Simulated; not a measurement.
Here is a crystal structure:

```
CELL_PARAMETERS angstrom
3.84124 0.00000 0.00000
0.00000 3.84124 0.00000
0.00000 0.00000 12.46127
ATOMIC_POSITIONS crystal
Sr 0.50000 0.50000 0.85500
Sr 0.00000 0.00000 0.64500
Ti 0.00000 0.00000 0.00000
O 0.00000 0.50000 0.00000
O 0.50000 0.00000 0.00000
O 0.50000 0.50000 0.65200
O 0.00000 0.00000 0.84800
Sr 0.00000 0.00000 0.35500
Sr 0.50000 0.50000 0.14500
Ti 0.50000 0.50000 0.50000
O 0.50000 0.00000 0.50000
O 0.00000 0.50000 0.50000
O 0.00000 0.00000 0.15200
O 0.50000 0.50000 0.34800
```

Before looking at a picture, describe the arrangement of atoms.

Answer. Formula: Sr$_{2}$TiO$_{4}$. The lattice is body-centred tetragonal and the space group I4/mmm (No. 139). This arrangement goes by the name K₂NiF₄ type. Cell content 4 Sr, 2 Ti, 8 O; Z = 2. About every Sr there are nine O at 2.53 to 2.72 Å. The neighbours of Ti are six O in an octahedral arrangement at 1.89 to 1.92 Å. O takes two kinds of site: 4c with four Sr and two Ti in a distorted octahedral arrangement (2.64 Å to Sr, 1.92 Å to Ti); 4e with five Sr and one Ti in a distorted octahedral arrangement (2.53 to 2.72 Å to Sr, 1.89 Å to Ti). With all bonds counted the structure is a three-dimensional framework. Leaving out the bonds to Sr, what remains is TiO4 layers parallel to (001).

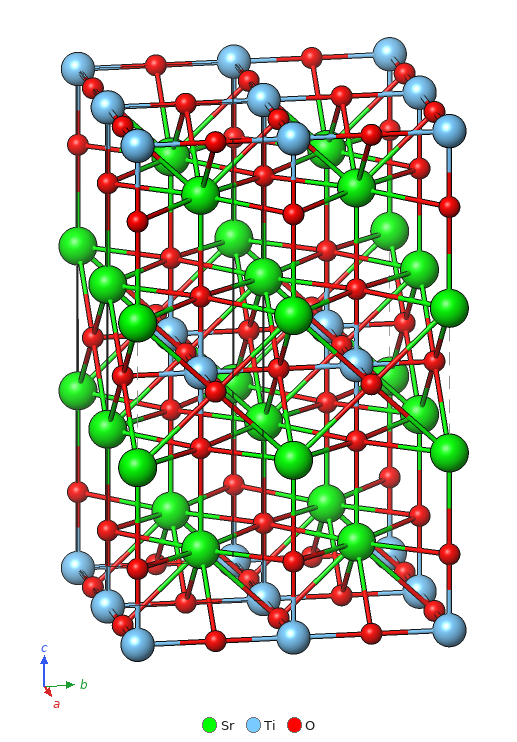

Drawn in the ball-and-stick manner and seen slightly off an axis. Shown are 2×2×1 repeats of the conventional unit cell, one of them outlined in solid lines. Colours: strontium green, titanium blue, oxygen red.

The geometry is that of a structure as deposited in the Crystallography Open Database, scaled to 96.7 % of the listed volume, without relaxation. It was run through an electronic-structure code as a DFT input.

At this level of theory the cell isn't at rest (compressed, at 12 GPa and force components up to 2.2 eV/Å), so its distances can differ from those at equilibrium, the more so the softer the solid.

Cost: the run behind this (14 atoms in its input) needed 2.3 min on one thread (processor not recorded). The program was a development build.
